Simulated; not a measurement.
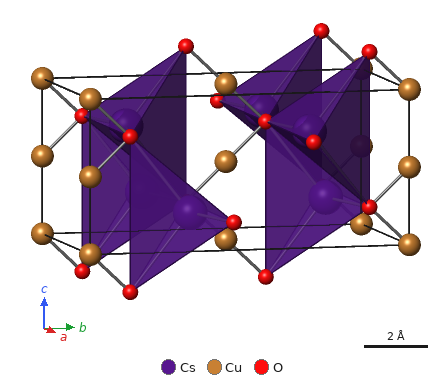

The crystal in a polyhedral representation, seen slightly off an axis. The conventional unit cell is drawn as a box. A few atoms beyond the faces are included.

CsCuO, space group Cmcm (No. 63), a = 5.962 Å, b = 10.532 Å, c = 4.989 Å, α = 90.00°, β = 90.00°, γ = 90.00°. Origin of the cell: a structure as deposited in the Crystallography Open Database. Earlier steps of the study may have refined or changed the cell and positions. A calculation with the program used it as input.

This one geometry was computed with an electronic-structure code (DFT, plane waves, PAW) at six levels of theory: dielectric-dependent PBE0 (fraction 1/eps_inf of PBE), PBE with spin-orbit coupling, r2SCAN, Hartree-Fock, HSE06 and LDA. It was relaxed beforehand with r2SCAN.

Question: Which level gives the highest pressure at this volume, and what does that say about its equilibrium volume?

Answer: Highest: Hartree-Fock (3.8 GPa), which points to the largest equilibrium volume. Lowest, with the smallest volume: LDA (-2.9 GPa). Levels within 0.5 GPa of each other can't be told apart.

Question: How does the band gap change with the level of theory?

Answer: LDA: a gap of 1.02 eV, indirect; PBE with spin-orbit coupling: a gap of 1.11 eV, indirect; r2SCAN: a gap of 1.30 eV, indirect; HSE06: a gap of 2.25 eV, indirect; dielectric-dependent PBE0 (fraction 1/eps_inf of PBE): a gap of 2.95 eV, indirect; Hartree-Fock: a gap of 8.88 eV, indirect.

Question: Collect the results in a table.

Answer:
| level | cutoff (eV) | k-mesh of the run's cell | gap (eV) | pressure (GPa) |
| --- | --- | --- | --- | --- |
| dielectric-dependent PBE0 (fraction 1/eps_inf of PBE) | 420 | 4×4×4 | 2.95 | 0.7 |
| PBE with spin-orbit coupling | 420 | 6×6×6 | 1.11 | 1.7 |
| r2SCAN | 500 | 6×6×6 | 1.30 | 0.0 |
| Hartree-Fock | 420 | 4×4×4 | 8.88 | 3.8 |
| HSE06 | 420 | 4×4×4 | 2.25 | 0.8 |
| LDA | 420 | 6×6×6 | 1.02 | -2.9 |

Gaps are taken on the k-mesh, the band path or extra points of each run.

Run times: 6 timed runs behind this (inputs of 6 atoms) took 7.2 s to 4.6 min of wall time each (median 59 s), on 2 threads of AMD EPYC 7R13 (Zen 3), plus one NVIDIA H100 GPU for 4 of the runs. Among them: LDA single point, 7.2 s on 2 threads; r2SCAN single point, 16 s on 2 threads; HSE06 single point, 79 s on one NVIDIA H100 GPU, with 2 threads. The times give a sense of scale, and aren't a controlled comparison. The hosts were shared, and the program was a development build.
